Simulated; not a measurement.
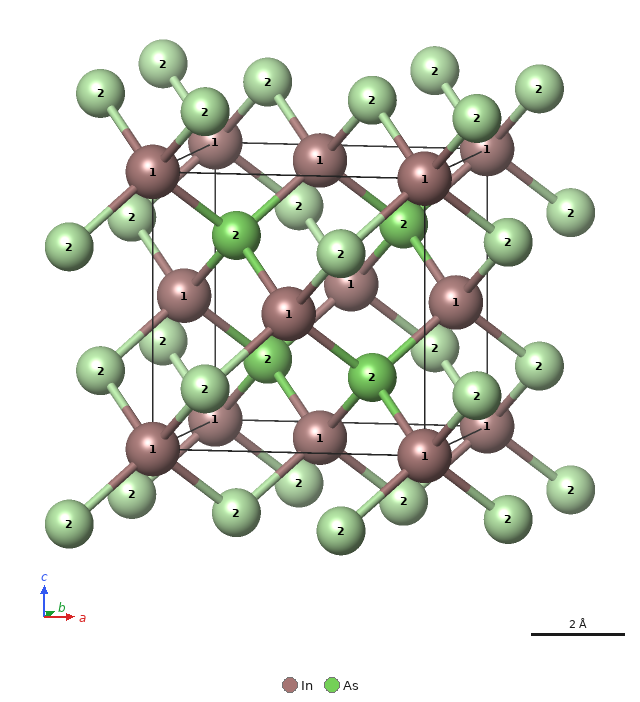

Fig. 1: The starting structure (ball-and-stick view of the cell 4 times as large as that of the calculation, set on its symmetry axes, seen slightly off an axis; neighbours outside the cell are drawn fainter; atoms are numbered from 1 in the order of the input). An atom can appear more than once, as a periodic image.

InAs: geometry relaxation (part 1 of 2)

System: InAs (F-43m, 2 atoms in the cell).
Method: DFT, PBEsol, plane waves, PAW, spin-polarised.

The structure derives from an entry of the Crystallography Open Database. Some settings of this run were made unusual or wrong on purpose. Figures and captions count atoms from 1; the log counts them from 0 in places.

The program's output
```
The last accepted step is kept in [file] (removed where the run ends without a failure and the disk answers)
Engine: dft, x86_64-unknown-linux-gnu
Pseudopotentials: kind: paw
Pseudopotential: In, paw, valence charge 13, recommended cutoff 420 eV (normal), In.paw
Pseudopotential: As, paw, valence charge 15, recommended cutoff 420 eV (normal), As.paw
Functional definition: PBEsol
  exchange = pbesol_x
  correlation = pbesol_c
Crystal: 2 atoms, lattice volume = 54.978 Å³
Basis set: ecut = 420 eV, 1067 PW (Γ), exchange–correlation on 60×60×60 points (8 copies of the dense FFT grid, shifted against one another)
Bands: 41, of which v1, the nominal top of the filled ones, is band 14 counted from 1 (13 counted from 0)
Symmetry: 24 space group operations
Space group: F-43m (ITA 216), of the structure as read, at distance tolerance 3.8e-5 Å
Magnetic group: BNS 216.74 (UNI 1576), of the structure as read, at distance tolerance 3.8e-5 Å
k-points: 72 of 1728 (time reversal used)
Non-local potential: In, projectors of the file, l = 0: 2, l = 1: 2, l = 2: 2, l = 3: 2
Non-local potential: As, projectors of the file, l = 0: 2, l = 1: 2, l = 2: 3, l = 3: 1
PAW form: soft (Blöchl's): semilocal exchange-correlation on the pseudo side does not see the compensation charge
PAW frozen core: In, regenerated for the run's functional, and the local potential with it (the file was generated under x = pbe(κ = 0.804, μ = 0.2195149727645171), c = pbe(β = 0.06672455060314922))
PAW frozen core: As, regenerated for the run's functional, and the local potential with it (the file was generated under x = pbe(κ = 0.804, μ = 0.2195149727645171), c = pbe(β = 0.06672455060314922))
PAW one-centre angular grid: In, 590 points (default); XC on 64 Gauss nodes
PAW one-centre angular grid: As, 590 points (default); XC on 64 Gauss nodes
Initial density: superposition of atomic densities (chi_scale 0.1, normalization cell)
Starting moments: Σ|m| = 40 μB on 2 of 2 sites
Initial wavefunctions: pseudopotential atomic-orbital guess
Functional: x = pbesol(κ = 0.804, μ = 0.12345679012345678), c = pbesol(β = 0.046)
iter 1 solved again at ethr=9.53e-4 eV; its pass at ethr=3.10e-3 eV (dr2=2.67e-1 eV) is discarded
SCF iter   1: F=—  HF=-10277.824853 eV  |F-HF|=—  |Δ(HF+E_count)|=         —  Δρ=8.23e-1 (↑8.23e-1 ↓8.18e-1)  dr2=2.69e-1  dr2_m=3.40e2  M=2.028 μB ∫|m|=2.028 μB  β_m=0.30  ethr=9.53e-4  ⟨swp⟩=2.1  Hψ=35658  notcnv=0
preconditioner: auto → Kerker (q_TF=auto, 2.438 Å⁻¹)  [metal: Δε(μ)=0.002 eV  Ē_g=27.912 eV  σ=0.100 eV  W_gap=0.01  n_scr=14 (ndim 8)  ℏωp=21.2 eV  f_vac=0.006  D(μ)=1.20/eV (n_scr^D=8)]
spin=Collinear: Kerker preconditioning applied to the charge; magnetization (m = ρ↑ − ρ↓) channel mixes plain (no charge-response kernel on spin).
SCF iter   2: F=—  HF=-10308.386191 eV  |F-HF|=—  |Δ(HF+E_count)|=    3.06e1  Δρ=5.81e-1 (↑5.81e-1 ↓5.80e-1)  dr2=3.06e-1  dr2_m=1.70e2  M=1.003 μB ∫|m|=1.004 μB  β_m=0.30  ethr=9.53e-4  ⟨swp⟩=3.1  Hψ=13919  notcnv=0
SCF iter   3: F=—  HF=-10323.687708 eV  |F-HF|=—  |Δ(HF+E_count)|=    1.53e1  Δρ=4.10e-1 (↑4.10e-1 ↓4.10e-1)  dr2=3.63e-1  dr2_m=8.47e1  M=0.334 μB ∫|m|=0.465 μB  β_m=0.30  ethr=9.53e-4  ⟨swp⟩=3.4  Hψ=11095  notcnv=0  defer=547
SCF iter   4: F=—  HF=-10331.381400 eV  |F-HF|=—  |Δ(HF+E_count)|=    7.69e0  Δρ=2.89e-1 (↑2.88e-1 ↓2.89e-1)  dr2=3.71e-1  dr2_m=4.20e1  M=0.095 μB ∫|m|=0.302 μB  β_m=0.30  ethr=9.53e-4  ⟨swp⟩=2.1  Hψ=8693  notcnv=0  defer=713
SCF iter   5: F=—  HF=-10335.122194 eV  |F-HF|=—  |Δ(HF+E_count)|=    3.74e0  Δρ=2.03e-1 (↑2.02e-1 ↓2.03e-1)  dr2=1.99e-2  dr2_m=2.07e1  M=0.042 μB ∫|m|=0.211 μB  β_m=0.30  ethr=9.53e-4  ⟨swp⟩=3.4  Hψ=10318  notcnv=0  defer=734
SCF iter   6: F=—  HF=-10336.994223 eV  |F-HF|=—  |Δ(HF+E_count)|=    1.87e0  Δρ=1.43e-1 (↑1.42e-1 ↓1.43e-1)  dr2=2.80e-2  dr2_m=1.02e1  M=0.012 μB ∫|m|=0.161 μB  β_m=0.30  ethr=7.10e-5  ⟨swp⟩=2.4  Hψ=10490  notcnv=0  defer=1285
SCF iter   7: F=—  HF=-10337.921929 eV  |F-HF|=—  |Δ(HF+E_count)|=   9.28e-1  Δρ=1.01e-1 (↑1.01e-1 ↓9.97e-2)  dr2=1.57e-2  dr2_m=5.05e0  M=0.003 μB ∫|m|=0.120 μB  β_m=0.30  ethr=7.10e-5  ⟨swp⟩=2.0  Hψ=8389  notcnv=0  defer=1295
SCF iter   8: F=—  HF=-10338.375921 eV  |F-HF|=—  |Δ(HF+E_count)|=   4.54e-1  Δρ=7.06e-2 (↑7.06e-2 ↓7.01e-2)  dr2=4.10e-3  dr2_m=2.49e0  M=0.001 μB ∫|m|=0.092 μB  β_m=0.30  ethr=5.62e-5  ⟨swp⟩=2.3  Hψ=7121  notcnv=0  defer=1329
Mixer restart at iter 8: flushing history
spin-set hold released at iteration 8 (site moments contracting): the magnetisation degrees of freedom join the quasi-Newton model from the next iteration; the mixer history was flushed
SCF iter   9: F=—  HF=-10338.600865 eV  |F-HF|=—  |Δ(HF+E_count)|=   2.25e-1  Δρ=4.96e-2 (↑4.96e-2 ↓4.93e-2)  dr2=2.53e-3  dr2_m=1.23e0  M=0.001 μB ∫|m|=0.070 μB  β_m=0.65  ethr=1.46e-5  ⟨swp⟩=2.4  Hψ=6008  notcnv=0  defer=1329
SCF iter  10: F=—  HF=-10338.822124 eV  |F-HF|=—  |Δ(HF+E_count)|=   2.21e-1  Δρ=5.13e-4 (↑4.82e-4 ↓5.13e-4)  dr2=9.12e-5  dr2_m=1.04e-4  M=0.000 μB ∫|m|=0.010 μB  β_m=0.82  ethr=9.05e-6  ⟨swp⟩=2.0  Hψ=8715  notcnv=0  defer=1329
SCF iter  11: F=—  HF=-10338.822286 eV  |F-HF|=—  |Δ(HF+E_count)|=   1.61e-4  Δρ=1.79e-4 (↑1.79e-4 ↓1.72e-4)  dr2=2.02e-5  dr2_m=1.14e-5  M=0.000 μB ∫|m|=0.004 μB  β_m=0.91  ethr=3.26e-7  ⟨swp⟩=2.2  Hψ=6210  notcnv=0  defer=1348
SCF iter  12: F=—  HF=-10338.822211 eV  |F-HF|=—  |Δ(HF+E_count)|=   7.48e-5  Δρ=3.52e-5 (↑3.52e-5 ↓3.08e-5)  dr2=2.05e-6  dr2_m=2.30e-7  M=0.000 μB ∫|m|=0.001 μB  β_m=0.96  ethr=7.20e-8  ⟨swp⟩=2.4  Hψ=5707  notcnv=0  defer=1353
SCF iter  13: F=—  HF=-10338.822213 eV  |F-HF|=—  |Δ(HF+E_count)|=   1.90e-6  Δρ=1.44e-5 (↑1.44e-5 ↓1.22e-5)  dr2=7.93e-7  dr2_m=6.51e-9  M=0.000 μB ∫|m|=0.000 μB  β_m=0.81  ethr=7.31e-9  ⟨swp⟩=2.0  Hψ=6441  notcnv=0  defer=1354
SCF iter  14: F=—  HF=-10338.822212 eV  |F-HF|=—  |Δ(HF+E_count)|=   2.47e-7  Δρ=7.19e-6 (↑6.43e-6 ↓7.19e-6)  dr2=1.67e-7  dr2_m=6.41e-9  M=-0.000 μB ∫|m|=0.000 μB  β_m=0.91  ethr=2.83e-9  ⟨swp⟩=2.0  Hψ=6442  notcnv=0  defer=1355
SCF iter  15: F=—  HF=-10338.822213 eV  |F-HF|=—  |Δ(HF+E_count)|=   1.48e-7  Δρ=2.29e-6 (↑2.29e-6 ↓1.99e-6)  dr2=1.23e-8  dr2_m=2.14e-10  M=-0.000 μB ∫|m|=0.000 μB  β_m=0.88  ethr=3.57e-10  ⟨swp⟩=10.9  Hψ=29208  notcnv=0
SCF iter  16: F=—  HF=-10338.822213 eV  |F-HF|=—  |Δ(HF+E_count)|=   6.51e-9  Δρ=4.87e-7 (↑4.87e-7 ↓4.39e-7)  dr2=3.33e-10  dr2_m=3.78e-11  M=0.000 μB ∫|m|=0.000 μB  β_m=0.94  ethr=4.38e-11  ⟨swp⟩=3.8  Hψ=15060  notcnv=0
SCF iter  17: F=-10338.822213 eV  HF=-10338.822213 eV  |F-HF|=2.00e-11  |Δ(HF+E_count)|=  2.47e-10  Δρ=1.22e-7 (↑1.19e-7 ↓1.22e-7)  dr2=4.22e-11  dr2_m=1.35e-12  M=0.000 μB ∫|m|=0.000 μB  ethr=1.19e-12  ⟨swp⟩=2.0  Hψ=8606  notcnv=0
WARN: the starting moments were not kept: the SCF closed with an absolute magnetisation of 1.3e-6 μB, where they sum to 40 μB in size (2 sites). That is at most 0.1 of that sum. Measured as dr2_m measures the in/out step, that magnetisation stands 1.6e-13 eV from none, at or under the dr2_threshold of 1.0e-7 eV: it is no larger than a step whose dr2_m would equal this threshold. The system may hold no moment; this SCF shows only that its start led to no more than that. To try another start: raise the starting moments (crystal.atoms[].spin, magnetization.per_species, magnetization.initial_magnetization, or on a non-collinear deck that types none of these the spinor_matrix: blocks that start its atoms; where the total moment is fixed, keep their sum and leave initial_magnetization as it is; typed ones take the place of any that the run laid by itself, positive ones on a crystal's lanthanoids without a Hubbard term where scf.initial_density.shell_occupations: [] is typed) or, if the notice of its spin-set hold's release reads "site moments contracting" or "site moments show no strong build", lengthen the hold (scf.mixing.spin_hold: { on: { confirm: 4 } }). Each may lead to a state that holds a moment. A second SCF, from the converged charge density, with the starting moments and any scf.initial_density.shell_occupations laid on it anew, would have followed, and was not run: the deck does not ask for one (magnetization.retry_lost_moments is false, the default). To let it run, set magnetization.retry_lost_moments: true and run the deck again, where that key's refused combinations let it; where memory then withholds it, that run's warning says so.
SCF 1 converged in 17 iterations: F = -10338.822213 eV  dr2 = 4.22e-11
  greatest PAW one-centre occupation: 0.999 electrons in one spin orbital (limit 2), on the As atom at site 1 (counted from 0), in its partial waves of l = 2
relax step   1: F+E_penalty+E_count = -10338.82221265 eV  Δ(F+E_penalty+E_count) = +0.000e0 eV  max|allowed force component| = 1.399e-16 eV/Å  Δτ_max = 0.0000 Å  P = +1.493 GPa  Ω = 54.978 Å³  (17 SCF iters, dr2 threshold 1.00e-7 eV, accepted)
Crystal: 2 atoms, lattice volume = 56.852 Å³
Basis set: ecut = 420 eV, 1139 PW (Γ), exchange–correlation on 60×60×60 points (8 copies of the dense FFT grid, shifted against one another)
Initial density: handed on by an earlier stage of this run
Starting moments: Σ|m| = 40 μB on 2 of 2 sites; this step starts from the density that it was given
Initial wavefunctions: those handed on with the density
iter 1 solved again at ethr=6.36e-6 eV; its pass at ethr=3.10e-3 eV (dr2=1.78e-3 eV) is discarded
SCF iter   1: F=—  HF=-10338.718423 eV  |F-HF|=—  |Δ(HF+E_count)|=         —  Δρ=1.82e-2 (↑1.81e-2 ↓1.82e-2)  dr2=1.78e-3  dr2_m=1.71e-1  M=-0.001 μB ∫|m|=0.060 μB  β_m=0.30  ethr=6.36e-6  ⟨swp⟩=2.1  Hψ=31067  notcnv=0
preconditioner: auto → none  [insulator: Δε(μ)=0.366 eV  Ē_g=27.812 eV  σ=0.100 eV  W_gap=0.68  n_scr=14 (ndim 8)  ℏωp=20.9 eV  f_vac=0.104  D(μ)=0.03/eV (n_scr^D=0)  ε∞_Penn≈1.6]
SCF iter   2: F=—  HF=-10338.771564 eV  |F-HF|=—  |Δ(HF+E_count)|=   5.31e-2  Δρ=1.28e-2 (↑1.28e-2 ↓1.27e-2)  dr2=3.43e-4  dr2_m=8.46e-2  M=-0.001 μB ∫|m|=0.044 μB  β_m=0.65  ethr=6.36e-6  ⟨swp⟩=2.0  Hψ=6842  notcnv=0
SCF iter   3: F=—  HF=-10338.827877 eV  |F-HF|=—  |Δ(HF+E_count)|=   5.63e-2  Δρ=8.54e-4 (↑3.25e-4 ↓8.54e-4)  dr2=8.61e-4  dr2_m=1.25e-4  M=-0.000 μB ∫|m|=0.004 μB  β_m=0.57  ethr=1.23e-6  ⟨swp⟩=2.8  Hψ=9168  notcnv=0
SCF iter   4: F=—  HF=-10338.827553 eV  |F-HF|=—  |Δ(HF+E_count)|=   3.24e-4  Δρ=3.55e-4 (↑3.55e-4 ↓2.72e-4)  dr2=1.10e-5  dr2_m=5.09e-5  M=-0.000 μB ∫|m|=0.002 μB  β_m=0.70  ethr=1.23e-6  ⟨swp⟩=2.0  Hψ=7840  notcnv=0
SCF iter   5: F=—  HF=-10338.827575 eV  |F-HF|=—  |Δ(HF+E_count)|=   2.22e-5  Δρ=7.81e-5 (↑6.84e-5 ↓7.81e-5)  dr2=3.03e-7  dr2_m=2.71e-6  M=-0.000 μB ∫|m|=0.001 μB  β_m=0.85  ethr=3.92e-8  ⟨swp⟩=2.0  Hψ=7562  notcnv=0
iter 6 did not close the SCF: its close was put off for a magnetic moment that had not settled (scf_convergence_deferred on its scf_iter line)
SCF iter   6: F=-10338.827577 eV  HF=-10338.827577 eV  |F-HF|=1.40e-7  |Δ(HF+E_count)|=   2.03e-6  Δρ=1.32e-5 (↑1.32e-5 ↓1.14e-5)  dr2=1.77e-7  dr2_m=2.88e-8  M=-0.000 μB ∫|m|=0.000 μB  β_m=0.77  ethr=7.14e-10  ⟨swp⟩=7.5  Hψ=28759  notcnv=0
iter 7 did not close the SCF: its close was put off for a magnetic moment that had not settled (scf_convergence_deferred on its scf_iter line)
SCF iter   7: F=-10338.827577 eV  HF=-10338.827577 eV  |F-HF|=9.71e-10  |Δ(HF+E_count)|=   4.75e-8  Δρ=3.03e-6 (↑3.03e-6 ↓2.97e-6)  dr2=5.22e-9  dr2_m=3.33e-9  M=-0.000 μB ∫|m|=0.000 μB  β_m=0.78  ethr=6.30e-10  ⟨swp⟩=2.1  Hψ=16036  notcnv=0
iter 8 did not close the SCF: its close was put off for a magnetic moment that had not settled (scf_convergence_deferred on its scf_iter line)
SCF iter   8: F=-10338.827577 eV  HF=-10338.827577 eV  |F-HF|=1.27e-10  |Δ(HF+E_count)|=   4.35e-9  Δρ=1.06e-6 (↑1.06e-6 ↓5.24e-7)  dr2=1.96e-10  dr2_m=3.11e-10  M=-0.000 μB ∫|m|=0.000 μB  β_m=0.72  ethr=1.87e-11  ⟨swp⟩=1.0  Hψ=14389  notcnv=0
SCF iter   9: F=-10338.827577 eV  HF=-10338.827577 eV  |F-HF|=8.00e-11  |Δ(HF+E_count)|=  4.04e-10  Δρ=3.01e-7 (↑3.01e-7 ↓2.93e-7)  dr2=1.69e-13  dr2_m=4.59e-11  M=-0.000 μB ∫|m|=0.000 μB  ethr=1.00e-12  ⟨swp⟩=1.0  Hψ=14054  notcnv=0
the starting moments were not kept: the SCF closed with an absolute magnetisation of 9.2e-6 μB, where they sum to 40 μB in size (2 sites). That is at most 0.1 of that sum. Measured as dr2_m measures the in/out step, that magnetisation stands 6.9e-12 eV from none, at or under the dr2_threshold of 2.0e-7 eV: it is no larger than a step whose dr2_m would equal this threshold.
SCF 2 converged in 9 iterations: F = -10338.827577 eV  dr2 = 1.69e-13
relax step   2: F+E_penalty+E_count = -10338.82757682 eV  Δ(F+E_penalty+E_count) = -5.364e-3 eV  max|allowed force component| = 2.862e-17 eV/Å  Δτ_max = 0.0000 Å  P = -0.452 GPa  Ω = 56.852 Å³  energy of the carried Pulay correction = -3.595e-4 eV  (9 SCF iters, dr2 threshold 2.00e-7 eV, accepted)
Crystal: 2 atoms, lattice volume = 56.405 Å³
iter 1 solved again at ethr=3.27e-7 eV; its pass at ethr=3.10e-3 eV (dr2=9.15e-5 eV) is discarded
```

Cost: a run of the calculation behind this (2 atoms in its input) needed 2 min of wall time on one thread of Arm Neoverse V2, with a peak memory of 0.54 GiB. Launch command: `dft run input.yaml --threads 1 --pin off --max-ram 4096MiB --backend cpu --events-out ev --progress --plain --runs-dir out`. The host was shared with other jobs. The program was a development build.
